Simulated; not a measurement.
System: HgBr, space group I4/mmm (No. 139).

Structure:
```
CELL_PARAMETERS angstrom
-2.33000 2.33000 5.56000
2.33000 -2.33000 5.56000
2.33000 2.33000 -5.56000
ATOMIC_POSITIONS crystal
Hg 0.10800 0.10800 0.00000
Hg 0.89200 0.89200 0.00000
Br 0.35800 0.35800 0.00000
Br 0.64200 0.64200 0.00000
```

How it was computed, with an electronic-structure code: all atoms of one element of a crystal moved along a line, all else fixed, by plane-wave density functional theory with PAW datasets, free energies less that of the undisturbed cell; scalar-relativistic. Level: PBEsol, no spin polarisation.

- wave cutoff: 420 eV
- k mesh: 8×8×8
- occupations: Gaussian
- smearing width: 0.05 eV
- k shift: (0, 0, 0) (mesh steps)
- start: as given
- moved element: Br
- direction: (0, 0, 1) (Cartesian unit vector)

The points at displacement −0.375, −0.125, 0.25 and 0.5 follow from computed ones by symmetry.

Describe the result: the energy change and force along the direction (sum over moved atoms) against displacement. The displacement takes the values −0.5000, −0.3750, −0.2500, −0.1250, 0.0000, 0.0625, 0.1250, 0.1875, 0.2500, 0.3125, 0.3750, 0.4375, 0.5000 Å.

The energy rises on both sides of the starting structure, which is therefore the lowest of these points. The energy change is 0.6000 eV/cell at displacement −0.5000 Å and 0.6000 eV/cell at 0.5000 Å; the lowest computed point is at displacement 0.0000 Å (0.0000 eV/cell), in a single well. The force along the direction (sum over moved atoms) falls from 3.74 eV/Å at displacement −0.5000 Å to −3.74 eV/Å at 0.5000 Å, and changes sign near 0.00 Å. The harmonic force constant k (E = k x²/2 near the start) is 2.37 eV/Å².

| displacement (Å) | energy change (eV/cell) | force along the direction (sum over moved atoms) (eV/Å) |
| --- | --- | --- |
| −0.5000 | 0.6000 | 3.74 |
| −0.3750 | 0.2586 | 1.90 |
| −0.2500 | 0.0918 | 0.88 |
| −0.1250 | 0.0196 | 0.33 |
| 0.0000 | 0.0000 | 0.00 |
| 0.0625 | 0.0047 | −0.15 |
| 0.1250 | 0.0196 | −0.33 |
| 0.1875 | 0.0472 | −0.56 |
| 0.2500 | 0.0918 | −0.88 |
| 0.3125 | 0.1594 | −1.31 |
| 0.3750 | 0.2586 | −1.90 |
| 0.4375 | 0.4006 | −2.69 |
| 0.5000 | 0.6000 | −3.74 |

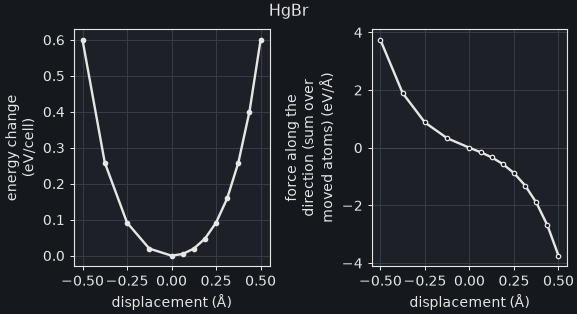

Caveats: reference crystal is not relaxed.

Cost: 9 of the runs behind this (PBEsol single point; inputs of 4 atoms) needed 11 to 30 s of wall time each (median 20 s), on one thread of Arm Neoverse V1. Launch command: `dft run input.yaml --threads 1 --pin off --max-ram 2560MiB --backend cpu --events-out ev --progress --plain --runs-dir out`. The hosts were shared, so the times are rough. The program was a development build.
